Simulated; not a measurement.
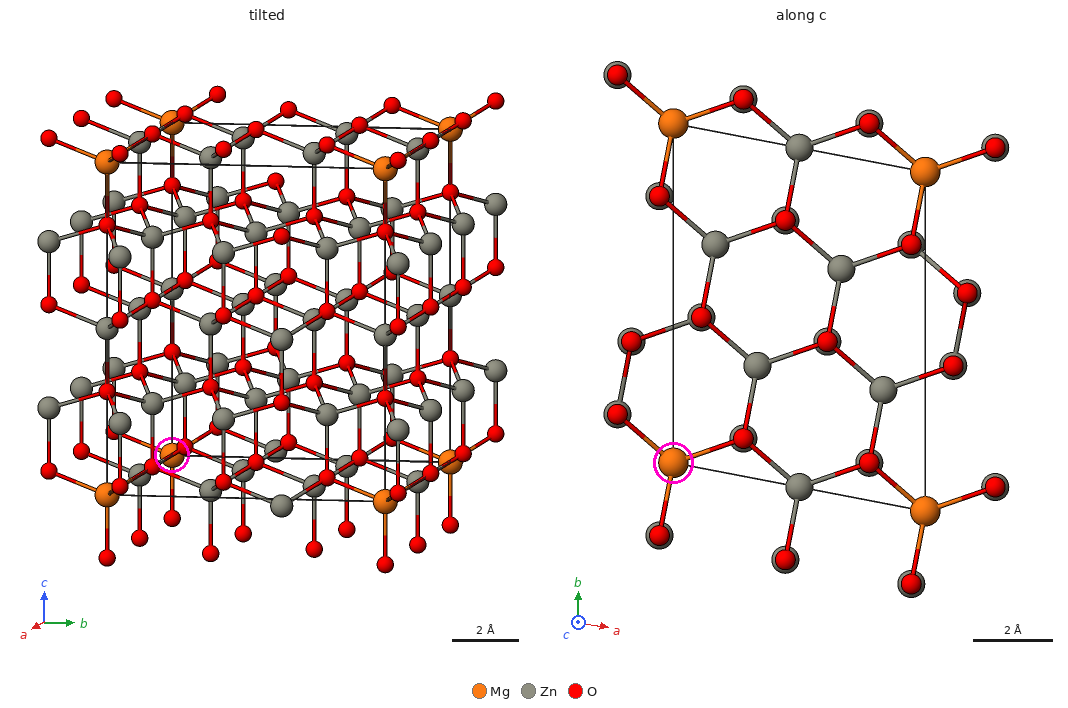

Ball-and-stick drawing of the structure, looking slightly off an axis and along the c axis. The lines enclose the cell (the run's own, in a reduced setting); boundary atoms appear with their images. Every bond is drawn to its end, so some atoms lie outside the box.

The cell measures a = 6.50 Å, b = 8.60 Å, c = 10.41 Å, α = 90.00°, β = 90.00°, γ = 100.89°.

The composition is MgZn₂₃O₂₄.

Question: What lies around Zn?

Answer: Four O in a tetrahedral arrangement at about 2.0 Å.

Question: What is the environment of the ringed atom?

Answer: It is the only magnesium atom in the cell, bonded to four O in a tetrahedral arrangement at about 2.0 Å.

Question: Describe the connectivity.

Answer: The bonds build a three-dimensional framework.

Provenance: a measured structure from the Crystallography Open Database, repeated into a supercell with a point defect put in. Earlier steps of the study, as a rule a relaxation of our own, may have changed the cell and positions, so they can lie some per cent off the listed ones. It was run through an electronic-structure code as a DFT input.

At this level of theory the run's own cell isn't at rest (compressed, at 5 GPa), so its distances can differ from those at equilibrium, the more so the softer the solid.

Run time: a run of the calculation behind this (48 atoms in its input) took 49 s on 4 threads of Arm Neoverse V2, with a peak memory of 3.2 GiB. The command was `dft run input.yaml --threads 4 --pin off --max-ram 8192MiB --backend cpu --events-out ev --progress --plain --runs-dir out`. The host was shared with other jobs. The program was a development build.
